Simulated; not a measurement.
## CrB$_{2}$: single-point calculation

The run: single-point calculation of CrB$_{2}$ (3 atoms in the cell). Method and program: DFT, LDA, PAW with the program's default frozen-core files, scalar-relativistic, spin-polarised.

The structure derives from an entry of the Crystallography Open Database. It belongs to a series of runs on one base structure; here: collinear moments, PAW files. Figures and captions count atoms from 1; the log counts them from 0 in places.

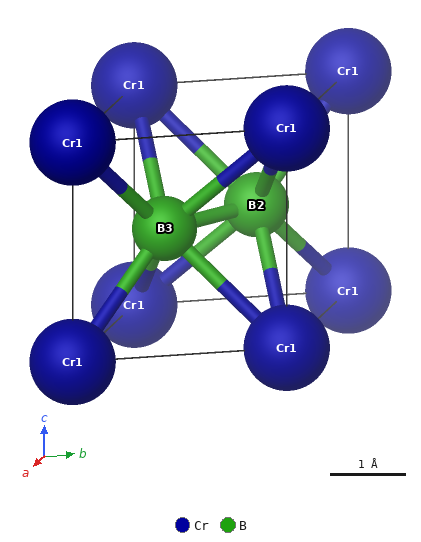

Fig. 1: The structure (ball-and-stick view of the cell of the calculation, seen slightly off an axis; atoms are numbered from 1 in the order of the input). An atom can appear more than once, as a periodic image. Near neighbours in the periodic cell (some may lie outside the picture): Cr has 12 B at 2.30 Å; B has 3 B at 1.71 Å and 6 Cr at 2.30 Å.

### Input
```yaml
crystal:
  lattice:
    - [2.97, 0.0, 0.0]
    - [-1.485, 2.5720954492, 0.0]
    - [0.0, 0.0, 3.07]
  atoms:
    - { symbol: Cr, position: [0.0, 0.0, 0.0], spin: 3.0 }
    - { symbol: B, position: [0.3333333333, 0.6666666667, 0.5] }
    - { symbol: B, position: [0.6666666667, 0.3333333333, 0.5] }
magnetization:
  spin_polarized: true
kpoints:
  mp_grid: { grid: [11, 11, 10] }
scf:
  occupations: { method: fermi_dirac, width: 0.03 }
  lower_state_search: "off"
hamiltonian:
  xc: lda
  pseudopotentials: { kind: paw }
output:
  forces: true
  stress: true
  eigenvalues: true
```

Command:
```bash
dft run input.yaml --threads 2 --pin off --max-ram 4096MiB --backend cpu --events-out ev --progress --plain --runs-dir out
```

### The program's output
```
Engine: dft, aarch64-unknown-linux-gnu
Pseudopotentials: kind: paw
Pseudopotential: Cr, paw, valence charge 14, recommended cutoff 420 eV (normal), Cr.paw
Pseudopotential: B, paw, valence charge 3, recommended cutoff 420 eV (normal), B.paw
Functional definition: SPW92
  exchange = slater_x
  correlation = pw_c
Crystal: 3 atoms, lattice volume = 23.452 Å³
Basis set: ecut = 420 eV, 443 PW (Γ)
Bands: 16, of which v1, the nominal top of the filled ones, is band 10 counted from 1 (9 counted from 0)
Symmetry: 24 space group operations
Space group: P6/mmm (ITA 191), of the structure as read, at distance tolerance 2.9e-5 Å
Magnetic group: BNS 191.233 (UNI 1463), of the structure as read, at distance tolerance 2.9e-5 Å
k-points: 96 of 1210
Non-local potential: Cr, projectors of the file, l = 0: 3, l = 1: 2, l = 2: 3, l = 3: 1
Non-local potential: B, projectors of the file, l = 0: 2, l = 1: 2, l = 2: 1
PAW form: soft (Blöchl's): semilocal exchange-correlation on the pseudo side does not see the compensation charge
PAW frozen core: Cr, regenerated for the run's functional, and the local potential with it (the file was generated under x = pbe(κ = 0.804, μ = 0.2195149727645171), c = pbe(β = 0.06672455060314922))
PAW frozen core: B, regenerated for the run's functional, and the local potential with it (the file was generated under x = pbe(κ = 0.804, μ = 0.2195149727645171), c = pbe(β = 0.06672455060314922))
PAW one-centre angular grid: Cr, 590 points (default); XC on 64 Gauss nodes
PAW one-centre angular grid: B, 110 points (default); XC on 64 Gauss nodes
Initial density: superposition of atomic densities (chi_scale 0.1, normalization cell)
Starting moments: Σ|m| = 3 μB on 1 of 3 sites
Initial wavefunctions: pseudopotential atomic-orbital guess
Functional: x = slater, c = lda
SCF iter   1: F=—  HF=-3629.360680 eV  |F-HF|=—  |Δ(HF+E_count)|=         —  Δρ=2.63e-1 (↑2.63e-1 ↓8.83e-2)  dr2=3.37e1  dr2_m=2.41e0  M=1.078 μB ∫|m|=1.123 μB  β_m=0.30  ethr=3.10e-3  ⟨swp⟩=4.2  Hψ=13326  notcnv=0
preconditioner: auto → none  [metal: Δε(μ)=0.004 eV  Ē_g=11.362 eV  σ=0.030 eV  W_gap=0.04  n_scr=8 (ndim 8)  ℏωp=26.6 eV  f_vac=0.000  D(μ)=1.65/eV (n_scr^D=20)  sad-step TF]
SCF iter   2: F=—  HF=-3624.075233 eV  |F-HF|=—  |Δ(HF+E_count)|=    5.29e0  Δρ=8.05e-2 (↑8.05e-2 ↓4.24e-2)  dr2=2.82e0  dr2_m=4.92e-1  M=1.778 μB ∫|m|=1.881 μB  β_m=0.30  ethr=3.10e-3  ⟨swp⟩=3.0  Hψ=8394  notcnv=0  defer=163
Mixer restart at iter 2: flushing history
spin-set hold released at iteration 2 (the charge has settled, or the pull on large starting moments outlasts its swing): the magnetisation degrees of freedom join the quasi-Newton model from the next iteration; the mixer history was flushed
SCF iter   3: F=—  HF=-3623.688734 eV  |F-HF|=—  |Δ(HF+E_count)|=   3.86e-1  Δρ=5.57e-2 (↑3.71e-2 ↓5.57e-2)  dr2=1.08e0  dr2_m=1.09e-1  M=1.833 μB ∫|m|=2.062 μB  β_m=0.28  ethr=3.10e-3  ⟨swp⟩=2.7  Hψ=6377  notcnv=0  defer=184
SCF iter   4: F=—  HF=-3623.516117 eV  |F-HF|=—  |Δ(HF+E_count)|=   1.73e-1  Δρ=3.66e-2 (↑3.66e-2 ↓2.63e-2)  dr2=2.24e-1  dr2_m=1.76e-1  M=1.747 μB ∫|m|=1.883 μB  β_m=0.36  ethr=3.10e-3  ⟨swp⟩=2.7  Hψ=6817  notcnv=0  defer=191
SCF iter   5: F=—  HF=-3623.524032 eV  |F-HF|=—  |Δ(HF+E_count)|=   7.91e-3  Δρ=1.97e-2 (↑1.95e-2 ↓1.97e-2)  dr2=1.08e-2  dr2_m=7.85e-2  M=1.635 μB ∫|m|=1.779 μB  β_m=0.43  ethr=1.12e-3  ⟨swp⟩=2.9  Hψ=4933  notcnv=0  defer=192
SCF iter   6: F=—  HF=-3623.573819 eV  |F-HF|=—  |Δ(HF+E_count)|=   4.98e-2  Δρ=2.07e-2 (↑2.07e-2 ↓1.07e-2)  dr2=3.78e-2  dr2_m=5.13e-2  M=1.404 μB ∫|m|=1.526 μB  β_m=0.43  ethr=5.38e-5  ⟨swp⟩=2.2  Hψ=6442  notcnv=0  defer=182
SCF iter   7: F=—  HF=-3623.602919 eV  |F-HF|=—  |Δ(HF+E_count)|=   2.91e-2  Δρ=1.41e-2 (↑1.41e-2 ↓3.09e-3)  dr2=3.68e-2  dr2_m=1.51e-2  M=1.073 μB ∫|m|=1.155 μB  β_m=0.68  ethr=5.38e-5  ⟨swp⟩=2.5  Hψ=5716  notcnv=0  defer=180
SCF iter   8: F=—  HF=-3623.608929 eV  |F-HF|=—  |Δ(HF+E_count)|=   6.01e-3  Δρ=5.30e-3 (↑5.30e-3 ↓2.38e-3)  dr2=5.92e-3  dr2_m=8.40e-4  M=0.818 μB ∫|m|=0.850 μB  β_m=0.53  ethr=5.38e-5  ⟨swp⟩=2.7  Hψ=5473  notcnv=0  defer=181
SCF iter   9: F=—  HF=-3623.607163 eV  |F-HF|=—  |Δ(HF+E_count)|=   1.77e-3  Δρ=2.34e-3 (↑2.34e-3 ↓1.24e-3)  dr2=1.85e-3  dr2_m=2.09e-4  M=0.817 μB ∫|m|=0.847 μB  β_m=0.76  ethr=2.96e-5  ⟨swp⟩=1.4  Hψ=3853  notcnv=0  defer=154
SCF iter  10: F=—  HF=-3623.606835 eV  |F-HF|=—  |Δ(HF+E_count)|=   3.29e-4  Δρ=3.52e-4 (↑3.52e-4 ↓1.66e-4)  dr2=1.38e-5  dr2_m=1.08e-5  M=0.824 μB ∫|m|=0.852 μB  β_m=0.87  ethr=9.24e-6  ⟨swp⟩=1.2  Hψ=3030  notcnv=0  defer=154
SCF iter  11: F=—  HF=-3623.606831 eV  |F-HF|=—  |Δ(HF+E_count)|=   3.53e-6  Δρ=1.03e-4 (↑6.46e-5 ↓1.03e-4)  dr2=5.70e-7  dr2_m=1.46e-6  M=0.829 μB ∫|m|=0.857 μB  β_m=0.86  ethr=6.88e-8  ⟨swp⟩=2.1  Hψ=4036  notcnv=0  defer=154
SCF iter  12: F=—  HF=-3623.606832 eV  |F-HF|=—  |Δ(HF+E_count)|=   7.65e-7  Δρ=5.76e-5 (↑5.76e-5 ↓2.94e-5)  dr2=1.97e-7  dr2_m=3.39e-7  M=0.827 μB ∫|m|=0.854 μB  β_m=0.93  ethr=5.00e-10  ⟨swp⟩=7.8  Hψ=14717  notcnv=0
iter 13 did not close the SCF: its close was put off for a magnetic moment that had not settled (scf_convergence_deferred on its scf_iter line)
SCF iter  13: F=-3623.606832 eV  HF=-3623.606832 eV  |F-HF|=1.46e-8  |Δ(HF+E_count)|=   1.23e-7  Δρ=8.44e-6 (↑8.44e-6 ↓3.86e-6)  dr2=1.95e-8  dr2_m=4.38e-9  M=0.827 μB ∫|m|=0.855 μB  β_m=0.89  ethr=5.00e-10  ⟨swp⟩=4.0  Hψ=9719  notcnv=0
SCF iter  14: F=-3623.606832 eV  HF=-3623.606832 eV  |F-HF|=4.13e-9  |Δ(HF+E_count)|=   4.97e-9  Δρ=5.42e-6 (↑5.42e-6 ↓1.43e-6)  dr2=4.96e-9  dr2_m=1.96e-9  M=0.827 μB ∫|m|=0.855 μB  ethr=9.73e-11  ⟨swp⟩=1.6  Hψ=8035  notcnv=0
SCF 1 converged in 14 iterations: F = -3623.606832 eV  dr2 = 4.96e-9
  greatest PAW one-centre occupation: 1.000 electrons in one spin orbital (limit 2), on the Cr atom at site 0 (counted from 0), in its partial waves of l = 0
```

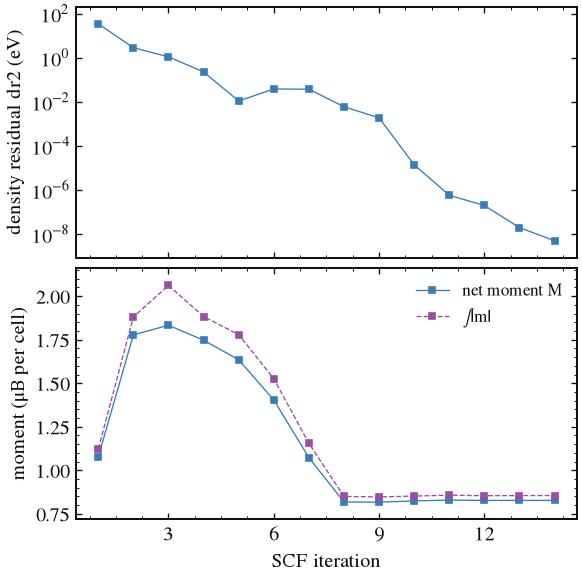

Fig. 2: Convergence of the self-consistent field: density residual dr2 and magnetic moment against the SCF iteration. The residual comes down, with one marked jump up, by a factor of about 4, at step 6. The net moment goes from 1.1 to 0.8 μB per cell, with excursions between 0.8 and 1.8 on the way.

```
SCF converged after 14 iterations
Magnetization: 0.8275 μB (10.4137 up, 9.5863 down)
Absolute magnetization: 0.8546 μB (∫|ρ↑−ρ↓|, with the PAW one-centre terms)
Spin contamination: 0.0066 ħ² per cell (⟨S²⟩ above its minimum at these occupations)
Per-site moments (μB) at R_I (Å): [(0.7649331302770302, 0.9493349419585858), (-0.00385578105942735, 0.7073262485354702), (-0.003855781059427353, 0.7073262485354702)]
Free energy (F): -3623.606832 eV
Harris-Foulkes:  -3623.606832 eV  (|F-HF|=4.13e-9)
Internal energy: -3623.599994 eV  (E = F + TS)
E sigma→0 (E₀):  -3623.603413 eV
Entropy (-TS):   -0.006839 eV (-2.280 meV/atom)
Fermi energy:    16.229145 eV
--- Per-component energies (eV) ---
  E_band       = -141.427292
  E_kinetic    = 445.686667
  E_local      = -1470.251769  (includes V_loc(G=0)·N_el)
  E_nonlocal   = 107.410236
  E_hartree    = 639.711308
  E_xc         = -204.414356
  E_vxc        = -256.314037  (∫ρ·V_xc dr)
  E_paw        = -1286.845526  (= ΣΔE_a)
  E_vpaw       = -247.384247  (= ΣTr[D̂ρ^β])
  E_aug_tail   = 0.000384  (compensation charges beyond the density's cutoff)
  E_ewald      = -1855.353730
  E_core_change = 0.456793  (= ΣΔE_core)
  E_smearing   = -0.006839  (= −TS)
  E_closure    = 0.000000  (closes the sum)
  Σ components = -3623.606832   (vs F -3623.606832, Δ=0.00e0)
--- Forces (eV/Å), atoms counted from 1 ---
  atom   1  Cr    -0.00000000    -0.00000000     0.00000000
  atom   2  B      0.00000000     0.00000000    -0.00000000
  atom   3  B      0.00000000     0.00000000     0.00000000
  max |Σ_I F_I| component: 5.55e-17 eV/Å
--- Stress (GPa, compression-positive) ---
      -18.564557       0.000000      -0.000000
        0.000000     -18.564557      -0.000000
       -0.000000      -0.000000     -22.759227
  P = ⅓ Tr σ = -19.9628 GPa (-199.628 kbar)
--- Band table (eV; the first three rows and the last of 192) ---
  k-point 0 ↑: bands = ["-55.6053", "-27.3566", "-27.2098", "-27.2098", "1.6078", "12.4078", "12.4078", "12.6787", "13.4137", "15.8074", "15.8074", "18.3238", "18.3238", "21.4307", "21.4307", "23.5486"]
  k-point 1 ↑: bands = ["-55.6046", "-27.3662", "-27.2090", "-27.2090", "1.7459", "11.7638", "12.5174", "12.5174", "14.0426", "15.5971", "15.5971", "18.1288", "18.1288", "21.8173", "21.8173", "23.4452"]
  k-point 2 ↑: bands = ["-55.6028", "-27.3912", "-27.2068", "-27.2068", "2.1451", "10.3771", "12.8411", "12.8411", "14.7222", "15.1308", "15.1308", "17.5854", "17.5854", "22.7859", "22.7859", "23.2066"]
  k-point 95 ↓: bands = ["-54.7345", "-26.5973", "-26.5628", "-26.4603", "6.8027", "7.5311", "9.6110", "11.9135", "12.0179", "17.3227", "18.2976", "18.7460", "18.8970", "19.3354", "21.9886", "26.4488"]
```

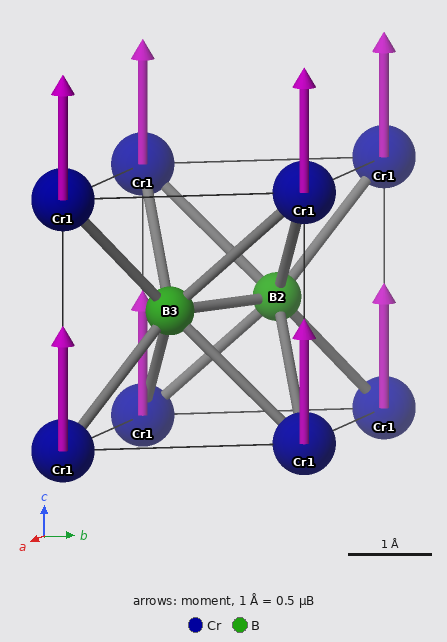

Fig. 3: Magnetic moments of the sites as pink arrows (ball-and-stick view of the cell of the calculation, seen slightly off an axis; atoms are numbered from 1 in the order of the input); small moments hardly show. The run is collinear, so the axis drawn is arbitrary. Site moments: Cr1 (0.76 μB). They are counted near the atoms and needn't add up to the moment of the cell.

### Summary

```csv
quantity,value
outcome,converged
space group (tolerance 0.01 Å),P6/mmm (191)
electrons treated,20
free energy,−3623.6068 eV
Fermi energy,16.229 eV
net moment of the cell,0.83 μB
integrated absolute moment,0.85 μB
pressure,−19.96 GPa
largest force (length of the vector),under 0.001 eV/Å
hardware,"2 threads of Arm Neoverse V2, 24 GiB of memory available, shared host"
wall time,4.3 s (CPU time 7.7 s)
peak memory,0.32 GiB
```

### Remarks

The cell is under a tension of 20.0 GPa at this level, so it is not at its equilibrium volume.
